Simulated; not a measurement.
**KNbO3: a changed input and its effect**

System: KNbO3 (5 atoms in the cell).
Method of run A: DFT LDA, scalar-relativistic, plane waves, PAW, no spin polarisation.

The structure derives from a Materials Project entry. Text and figures count atoms from 1; the logs count them from 0 in places.

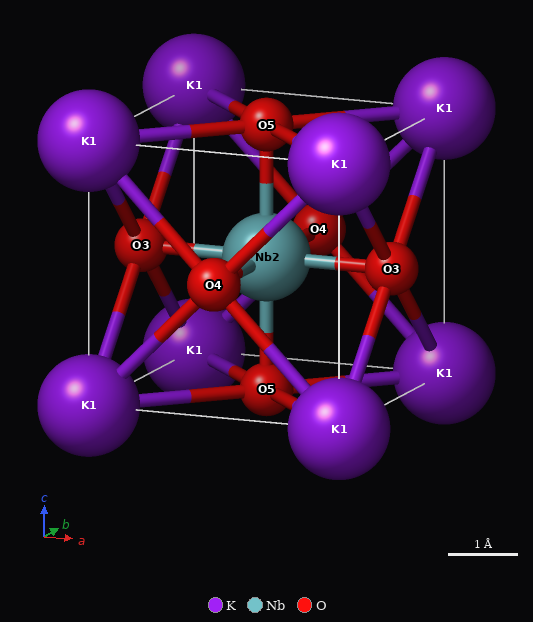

Fig. 1: The structure as given in the input (ball-and-stick view of the cell of the calculation, seen slightly off an axis; atoms are numbered from 1 in the order of the input).

**Input, run A**
```yaml
crystal:
  lattice:
    - [3.9535139096, 0.0, 0.0]
    - [0.0, 3.9535139096, 0.0]
    - [0.0, 0.0, 3.9535139096]
  atoms:
    - { symbol: K, position: [0.0, 0.0, 0.0] }
    - { symbol: Nb, position: [0.5, 0.5, 0.5] }
    - { symbol: O, position: [0.0, 0.5, 0.5] }
    - { symbol: O, position: [0.5, 0.0, 0.5] }
    - { symbol: O, position: [0.5, 0.5, 0.0] }
basis:
  ecutwfc: 420
  ecutrho_ratio: 4
kpoints:
  mp_grid: { grid: [8, 8, 8] }
hamiltonian:
  xc: lda
scf:
  occupations: { method: gaussian, width: 0.05 }
output:
  forces: true
  stress: true
  eigenvalues: true
```

Launched with:
```bash
dft run input.yaml --threads 2 --pin off --max-ram 5120MiB --backend cpu --events-out ev --progress --plain --runs-dir out
```

Hardware: 2 threads of Intel Xeon (Granite Rapids), 32 GiB of memory available, shared host.

**Output, shortened to warnings, some set-up lines, iterations and results (run A)**
```
Basis set: ecut = 420 eV, 1213 PW (Γ)
Symmetry: 48 space group operations
k-points: 35 of 512
Initial density: superposition of atomic densities (neutral atoms: chi_scale 0, normalization atom), corrected by the library's trained network
[...]
SCF iter   1: F=—  HF=-7610.332711 eV  |F-HF|=—  |Δ(HF+E_count)|=         —  Δρ=1.83e-2  dr2=1.84e-1  ethr=1.77e-3  ⟨swp⟩=5.8  Hψ=4249  notcnv=0
SCF iter   2: F=—  HF=-7610.296346 eV  |F-HF|=—  |Δ(HF+E_count)|=   3.64e-2  Δρ=7.04e-3  dr2=2.21e-2  ethr=4.60e-4  ⟨swp⟩=2.0  Hψ=1610  notcnv=0  defer=35
SCF iter   3: F=—  HF=-7610.291720 eV  |F-HF|=—  |Δ(HF+E_count)|=   4.63e-3  Δρ=2.87e-3  dr2=3.38e-3  ethr=5.53e-5  ⟨swp⟩=2.0  Hψ=1376  notcnv=0  defer=35
SCF iter   4: F=—  HF=-7610.290717 eV  |F-HF|=—  |Δ(HF+E_count)|=   1.00e-3  Δρ=3.64e-4  dr2=6.94e-5  ethr=8.45e-6  ⟨swp⟩=2.5  Hψ=1449  notcnv=0  defer=35
SCF iter   5: F=—  HF=-7610.290720 eV  |F-HF|=—  |Δ(HF+E_count)|=   3.21e-6  Δρ=6.38e-5  dr2=4.53e-6  ethr=1.74e-7  ⟨swp⟩=2.5  Hψ=1397  notcnv=0  defer=35
SCF iter   6: F=—  HF=-7610.290720 eV  |F-HF|=—  |Δ(HF+E_count)|=   2.66e-7  Δρ=2.33e-5  dr2=4.79e-7  ethr=1.13e-8  ⟨swp⟩=2.5  Hψ=1333  notcnv=0  defer=35
SCF iter   7: F=-7610.290720 eV  HF=-7610.290720 eV  |F-HF|=3.03e-9  |Δ(HF+E_count)|=   3.47e-8  Δρ=3.71e-6  dr2=9.57e-9  ethr=2.50e-10  ⟨swp⟩=8.5  Hψ=3631  notcnv=0
SCF 1 converged in 7 iterations: F = -7610.290720 eV  dr2 = 9.57e-9
SCF converged after 7 iterations
Free energy (F): -7610.290720 eV
Harris-Foulkes:  -7610.290720 eV  (|F-HF|=3.03e-9)
Internal energy: -7610.290720 eV  (E = F + TS)
E sigma→0 (E₀):  -7610.290720 eV
Fermi energy:    9.310050 eV
--- Per-component energies (eV) ---
  E_band       = -212.252334
  E_kinetic    = 1174.709779
  E_local      = -2335.377502  (includes V_loc(G=0)·N_el)
  E_nonlocal   = 283.370997
  E_hartree    = 786.620344
  E_xc         = -526.967312
  E_vxc        = -658.492599  (∫ρ·V_xc dr)
  E_paw        = -4147.466712  (= ΣΔE_a)
  E_vpaw       = -249.711709  (= ΣTr[D̂ρ^β])
  E_aug_tail   = 0.007428  (compensation charges beyond the density's cutoff)
  E_ewald      = -2846.161703
  E_core_change = 0.973959  (= ΣΔE_core)
  E_smearing   = -0.000000  (= −TS)
  E_closure    = -0.000000  (closes the sum)
  Σ components = -7610.290720   (vs F -7610.290720, Δ=0.00e0)
--- Forces (eV/Å), atoms counted from 1 ---
  atom   1  K     -0.00000000     0.00000000    -0.00000000
  atom   2  Nb     0.00000000    -0.00000000    -0.00000000
  atom   3  O      0.00000000     0.00000000     0.00000000
  atom   4  O      0.00000000    -0.00000000     0.00000000
  atom   5  O      0.00000000     0.00000000     0.00000000
  max |Σ_I F_I| component: 6.00e-29 eV/Å
--- Stress (GPa, compression-positive) ---
       -0.003233       0.000000       0.000000
        0.000000      -0.003233       0.000000
        0.000000       0.000000      -0.003233
  P = ⅓ Tr σ = -0.0032 GPa (-0.032 kbar)
```

For run B the input was changed thus:
```diff
-    - { symbol: Nb, position: [0.5, 0.5, 0.5] }
+    - { symbol: Nb, position: [0.5, 0.5, 0.5], spin: 0.05 }
+  populations: true
+magnetization:
+  spin_polarized: true
```

Predict how the results change.

The energy is the same within 0.01 meV per atom. With spin allowed, the absolute moment of the cell comes to 0.00 μB. The SCF takes 10 iterations against 7. The two runs start from different initial densities, which also moves the count.

**Output, shortened to warnings, some set-up lines, iterations and results (run B)**
```
WARN: the starting moments were not kept: the SCF closed with an absolute magnetisation of 6.4e-8 μB, where they sum to 0.05 μB in size (1 site). That is at most 0.1 of that sum. Measured as dr2_m measures the in/out step, that magnetisation stands 9.1e-16 eV from none, at or under the dr2_threshold of 1.0e-7 eV: it is no larger than a step whose dr2_m would equal this threshold. The system may …
Basis set: ecut = 420 eV, 1213 PW (Γ)
Symmetry: 48 space group operations
k-points: 35 of 512
Initial density: superposition of atomic densities (chi_scale 0.1, normalization cell, long waves kept (reshape's long-wave potential 0.00 eV rms))
[...]
SCF iter   1: F=—  HF=-7610.520763 eV  |F-HF|=—  |Δ(HF+E_count)|=         —  Δρ=3.38e-2 (↑3.38e-2 ↓3.31e-2)  dr2=3.21e0  dr2_m=3.79e-4  M=0.000 μB ∫|m|=0.004 μB  β_m=0.30  …
SCF iter   2: F=—  HF=-7610.578581 eV  |F-HF|=—  |Δ(HF+E_count)|=   5.78e-2  Δρ=2.36e-2 (↑2.36e-2 ↓2.31e-2)  dr2=1.52e0  dr2_m=1.90e-4  M=0.000 μB ∫|m|=0.003 μB  β_m=0.59  …
SCF iter   3: F=—  HF=-7610.319352 eV  |F-HF|=—  |Δ(HF+E_count)|=   2.59e-1  Δρ=5.41e-3 (↑5.41e-3 ↓5.34e-3)  dr2=9.11e-2  dr2_m=2.32e-6  M=0.000 μB ∫|m|=0.001 μB  β_m=0.62  …
SCF iter   4: F=—  HF=-7610.283969 eV  |F-HF|=—  |Δ(HF+E_count)|=   3.54e-2  Δρ=2.26e-3 (↑2.26e-3 ↓2.26e-3)  dr2=1.28e-2  dr2_m=3.72e-7  M=0.000 μB ∫|m|=0.000 μB  β_m=0.72  …
SCF iter   5: F=—  HF=-7610.290602 eV  |F-HF|=—  |Δ(HF+E_count)|=   6.63e-3  Δρ=7.22e-4 (↑7.22e-4 ↓7.22e-4)  dr2=1.45e-3  dr2_m=1.32e-8  M=0.000 μB ∫|m|=0.000 μB  β_m=0.86  …
SCF iter   6: F=—  HF=-7610.290693 eV  |F-HF|=—  |Δ(HF+E_count)|=   9.13e-5  Δρ=2.34e-4 (↑2.34e-4 ↓2.32e-4)  dr2=1.50e-4  dr2_m=1.72e-9  M=0.000 μB ∫|m|=0.000 μB  β_m=0.93  …
SCF iter   7: F=—  HF=-7610.290720 eV  |F-HF|=—  |Δ(HF+E_count)|=   2.68e-5  Δρ=4.89e-5 (↑4.88e-5 ↓4.89e-5)  dr2=5.10e-6  dr2_m=4.54e-11  M=0.000 μB ∫|m|=0.000 μB  β_m=0.93  …
SCF iter   8: F=—  HF=-7610.290720 eV  |F-HF|=—  |Δ(HF+E_count)|=   9.16e-8  Δρ=8.90e-6 (↑8.79e-6 ↓8.90e-6)  dr2=1.98e-7  dr2_m=2.94e-12  M=0.000 μB ∫|m|=0.000 μB  β_m=0.96  …
SCF iter   9: F=—  HF=-7610.290720 eV  |F-HF|=—  |Δ(HF+E_count)|=   1.99e-8  Δρ=8.22e-7 (↑8.13e-7 ↓8.22e-7)  dr2=1.27e-9  dr2_m=1.01e-13  M=0.000 μB ∫|m|=0.000 μB  β_m=0.98  …
SCF iter  10: F=-7610.290720 eV  HF=-7610.290720 eV  |F-HF|=7.94e-10  |Δ(HF+E_count)|=  1.18e-10  Δρ=5.26e-7 (↑5.26e-7 ↓5.21e-7)  dr2=8.81e-10  dr2_m=5.21e-15  M=0.000 μB …
SCF 1 converged in 10 iterations: F = -7610.290720 eV  dr2 = 8.81e-10
WARN: the starting moments were not kept: the SCF closed with an absolute magnetisation of 6.4e-8 μB, where they sum to 0.05 μB in size (1 site). That is at most 0.1 of that sum. Measured as dr2_m measures the in/out step, that magnetisation stands 9.1e-16 eV from none, at or under the …
SCF converged after 10 iterations
Magnetization: 0.0000 μB (20.0000 up, 20.0000 down)
Absolute magnetization: 0.0000 μB (∫|ρ↑−ρ↓|, with the PAW one-centre terms)
Spin contamination: 0.0000 ħ² per cell (⟨S²⟩ above its minimum at these occupations)
Per-site moments (μB) at R_I (Å): [(-5.225433204899111e-10, 1.1531670541848182), (-8.664753587387965e-9, 0.815412243855), (1.0443924673939526e-8, 0.815412243855), (1.0443924780764398e-8, 0.815412243855), (1.0443924598556257e-8, 0.815412243855)]
Free energy (F): -7610.290720 eV
Harris-Foulkes:  -7610.290720 eV  (|F-HF|=7.94e-10)
Internal energy: -7610.290720 eV  (E = F + TS)
E sigma→0 (E₀):  -7610.290720 eV
Fermi energy:    9.310009 eV
--- Per-component energies (eV) ---
  E_band       = -212.252329
  E_kinetic    = 1174.709733
  E_local      = -2335.378206  (includes V_loc(G=0)·N_el)
  E_nonlocal   = 283.371133
  E_hartree    = 786.620933
  E_xc         = -526.967285
  E_vxc        = -658.492566  (∫ρ·V_xc dr)
[...]
```

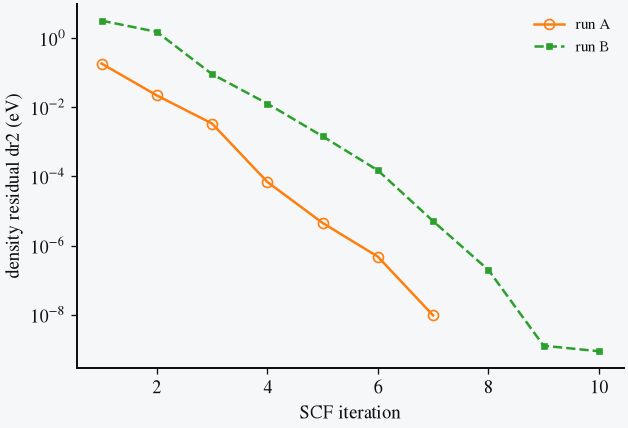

Fig. 2: Convergence of the two runs: density residual dr2 against the SCF iteration. Run A takes 7 iterations in all, and run B takes 10.

**The two runs side by side**

| quantity | run A | run B |
| --- | --- | --- |
| outcome | converged | converged |
| free energy per atom (eV) | −1522.0581 | −1522.0581 |
| gap on the mesh (eV) | 1.55 | 1.55 |
| pressure (GPa) | 0.00 | 0.00 |
| largest force (eV/Å) | 0.000 | 0.000 |
| SCF iterations | 7 | 10 |
| irreducible k-points | 35 | 35 |
| plane waves at Γ | 1213 | 1213 |
| net moment of the cell (μB) | – | 0.00 |
| absolute moment of the cell (μB) | – | 0.00 |
| wall time (shared host) | 0.94 s | 2.7 s |

For run B: Warnings: some starting moments were not kept.
